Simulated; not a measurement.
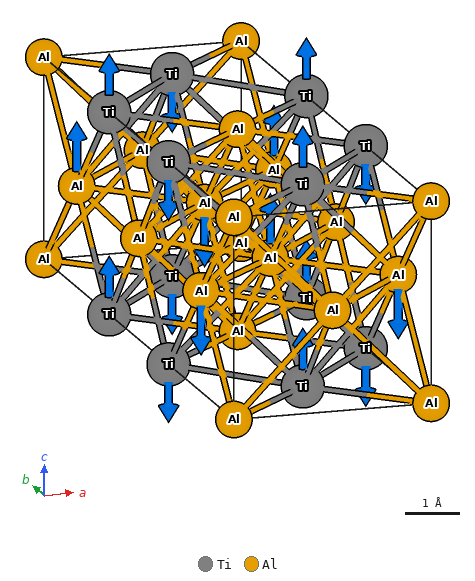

Lattice vibrations of a crystal of TiAl₂ relaxed at 2 GPa, space group Cmmm (No. 65), at the zone centre. The optical levels lie at 228, 241, 246, 252, 253, 268, 294, 301, 320, 322, 328, 344, 354, 371 (×2) cm⁻¹. One mode is drawn. The blue arrows are the displacements of the atoms (eigenvector over the root of the mass), of arbitrary overall length and sign. A ball-and-stick model of the conventional cell (2 times the calculation's cell), seen slightly off an axis. Lengths and directions refer to the drawn axes.

All numbers below come from an electronic-structure code, DFT LDA, scalar-relativistic, plane waves, PAW. Settings: plane-wave cutoff 420 eV; k-point mesh 10 × 10 × 10; occupations fermi dirac; smearing width 0.15 eV; target pressure 2 GPa; no spin polarisation.

The frequencies depend somewhat on the k-mesh and the smearing.

**Which of these frequencies is the drawn mode's?**

The level at 328 cm⁻¹. This is the B₃g mode, optical level 11 of 14, counted from below (close levels taken together), Raman-active by symmetry. The Al (2a) and Al (2c) atoms stay at rest; all motion is along c; atoms of one kind move against one another, with no net shift of any sublattice; the kinetic energy is shared as Ti 55 %, Al 45 %.

Time and hardware: the LDA phonon run behind this took 2.7 min of wall time on 2 threads of Intel Xeon 6975P-C (Granite Rapids), with a peak memory of 1.7 GiB. The command was `dft run input.yaml --threads 2 --pin off --max-ram 6144MiB --backend cpu --events-out ev --progress --plain --runs-dir out`. The host was shared, and the program was a development build.
